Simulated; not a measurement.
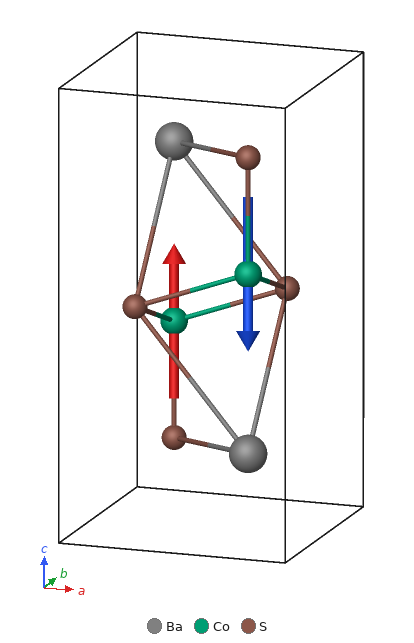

Shown here is a ball-and-stick view of the crystal, taken slightly off an axis. The outline marks the simulation cell. Arrows are the site magnetic moments above 0.25 μB (those induced on non-metal atoms are left out); longer means larger, and red and blue are up and down (without spin-orbit coupling the axis itself is arbitrary).

This is the lowest state found for BaCoS2. Electronic-structure method: DFT, PAW plane waves, r2SCAN+U. Parameters: a plane-wave cutoff of 500 eV, k-grid 4×4×2, Gaussian smearing of 0.013 eV, U_eff = 6.31 eV on Co d, collinear spins.

Question: What order do the moments form, and how large are they?

Answer: Antiferromagnetic (within this cell). Site moments: 1 Co +2.6 μB and 1 Co −2.6 μB. The net spin moment of the whole cell is 0.0 μB.

The structure is a structure as deposited in the Crystallography Open Database, scaled to 97.8 % of the listed volume; no relaxation was done. It was run through an electronic-structure code as a DFT input.

At this level of theory the cell isn't at rest (compressed, at 6 GPa), so its distances can differ from those at equilibrium, the more so the softer the solid, and its magnetic state may change on relaxation.

Time and hardware: the run behind this (8 atoms in its input) needed 2.5 min of wall time on one thread (processor not recorded). The program was a development build.
